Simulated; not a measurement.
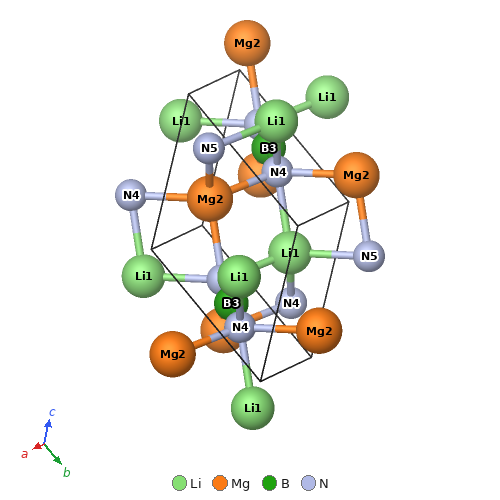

The system is LiMgBN₂ (I-4m2, No. 119; 5 atoms in the cell); the picture shows the reference structure. The energy is mapped over the lattice constants a and c of the conventional cell. Coordinates scanned: (1) lattice constant a (and b); (2) lattice constant c. Nothing is relaxed (fractional coordinates fixed). The grid has 7 × 7 points. Points are written as (first, second). All energies are given in meV/atom relative to the lowest grid point. The calculation used an electronic-structure code, DFT PBEsol, scalar-relativistic, plane waves, PAW. Settings: cutoff 520 eV, k-mesh 8×8×8, gaussian smearing 0.05 eV, no spin polarisation.

Its coordinates:

```yaml
crystal:
  lattice:
    - [-1.88930, 1.88930, 4.42384]
    - [1.88930, -1.88930, 4.42384]
    - [1.88930, 1.88930, -4.42384]
  atoms:
    - { symbol: Li, position: [0.25000, 0.75000, 0.50000] }
    - { symbol: Mg, position: [0.75000, 0.25000, 0.50000] }
    - { symbol: B, position: [0.50000, 0.50000, 0.00000] }
    - { symbol: N, position: [0.65174, 0.65174, 0.00000] }
    - { symbol: N, position: [0.34826, 0.34826, 0.00000] }
```

Range: lattice constant a (and b) from 3.514 to 4.043 Å; lattice constant c from 7.786 to 9.909 Å.

### Predict the map.

The lowest grid point is at (3.779 Å, 8.848 Å). It is the only kind of minimum in the scanned range. The highest grid point, (3.514 Å, 7.786 Å), lies 539 meV/atom above the lowest. Round the minimum the two coordinates are weakly coupled (coupling 0.10 in units of the two stiffnesses). The gap on the k-mesh is 2.5 eV at the lowest point and runs from 1.9 to 3.1 eV over the map.

| lattice constant c ↓, lattice constant a (and b) → | 3.514 | 3.602 | 3.690 | 3.779 | 3.867 | 3.955 | 4.043 |
| --- | --- | --- | --- | --- | --- | --- | --- |
| 9.909 | 281 | 248 | 234 | 235 | 249 | 275 | 310 |
| 9.556 | 170 | 133 | 115 | 114 | 126 | 150 | 184 |
| 9.202 | 99 | 57 | 36 | 31 | 41 | 63 | 96 |
| 8.848 | 82 | 34 | 8 | 0 | 7 | 28 | 59 |
| 8.494 | 134 | 80 | 49 | 37 | 42 | 59 | 89 |
| 8.140 | 277 | 217 | 181 | 165 | 165 | 181 | 208 |
| 7.786 | 539 | 472 | 430 | 409 | 406 | 418 | 444 |

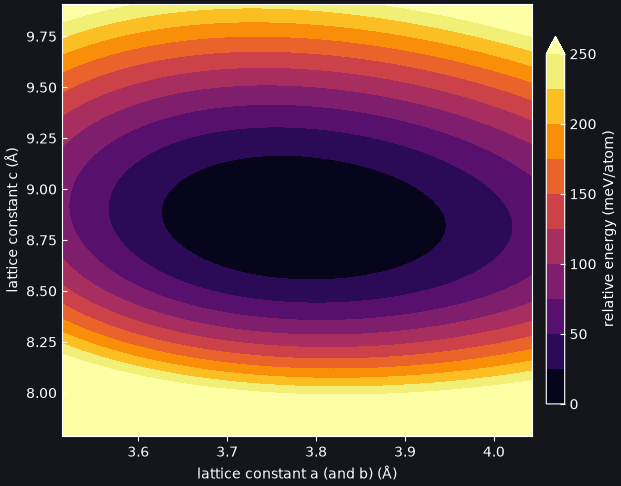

Drawn: filled contours, one colour for all values above the top of the scale. Between grid points the surface is interpolated.

Each point was launched as `dft run input.yaml --threads 1 --pin off --max-ram 2048MiB --backend cpu --events-out ev --progress --plain --runs-dir out`. Time for the 49 points that were run: 14 min on 1 thread of Arm Neoverse N1, on a shared host.
